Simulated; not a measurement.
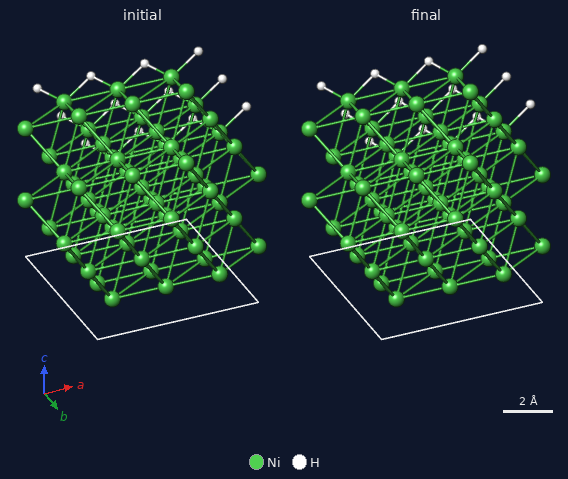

The structure of a slab of composition Ni5H (cut from the Fm-3m phase) before (left) and after (right) a constrained relaxation, at one scale.

The picture is a ball-and-stick view of the 3 × 3 repeat of the cell, outlined in the plane, without the vacuum, seen from a free direction.

Case: H put at a bridge Ni-Ni site. The slab is the (1 0 0) face of Ni with H on it. 2 atoms are held fixed.

These are results of an electronic-structure code, DFT PBEsol, scalar-relativistic, plane waves, PAW, not measurements.

Input
```yaml
crystal:
  lattice:
    - [2.4488168674, 0.0, 0.0]
    - [0.0, 2.4488168674, 0.0]
    - [0.0, 0.0, 25.9263000512]
  atoms:
    - { symbol: Ni, position: [0.5, 0.5, 0.3278524118], spin: 0.85 }
    - { symbol: Ni, position: [0.0, 0.0, 0.3946407699], spin: 0.75 }
    - { symbol: Ni, position: [0.5, 0.5, 0.4617766803], spin: 0.75 }
    - { symbol: Ni, position: [0.0, 0.0, 0.529195231], spin: 0.76 }
    - { symbol: Ni, position: [0.5, 0.5, 0.5934494473], spin: 0.84 }
    - { symbol: H, position: [0.0, 0.5, 0.6304774844], spin: 1.0 }
basis:
  ecutwfc: 420
kpoints:
  mp_grid: { grid: [12, 12, 1] }
hamiltonian:
  xc: pbesol
scf:
  occupations: { method: gaussian, width: 0.1 }
output:
  forces: true
  eigenvalues: true
  populations: true
  write_density: true
  write_potential: true
  elf: true
  volumetric_format: npy
magnetization:
  spin_polarized: true
relax:
  adjacent_minimum: "off"
  f_tol: 0.03
  max_steps: 70
  constraints: [{ sites: [0, 1] }]
efield:
  axis: 3
  dipole_correction: true
  ramp_width: 0.04
```

Run as
```bash
dft run input.yaml --threads 2 --pin off --max-ram 5120MiB --backend cpu --events-out ev --progress --plain --runs-dir out
```

What changed between the two?

Answer. After 2 accepted moves (3 points after the start) the energy has fallen by 33.0 meV per cell of the calculation. The largest force component left free by the constraints goes from 0.54 to 0.027 eV/Å. 1 step only repeated the SCF at the same geometry. The largest move is that of H6, 0.11 Å along the normal (+c). Largest moves by element: H 0.11 Å, Ni 0.05 Å. The cell doesn't change. Among the contacts that change: Ni4–Ni5 2.403 → 2.448 Å, Ni5–H6 1.556 → 1.598 Å. Bond angles that change, for instance: Ni5–H6–Ni5 103.8° → 100.0°. The run took 5.4 min on 2 threads of Intel(R) Xeon(R) Platinum 8259CL CPU @ 2.50GHz (Skylake/Cascade Lake), on a shared host, peak memory 0.94 GiB.

Limits of the set-up: the periodic images lie only 2.4 Å apart, so the values are limited by the cell's size.
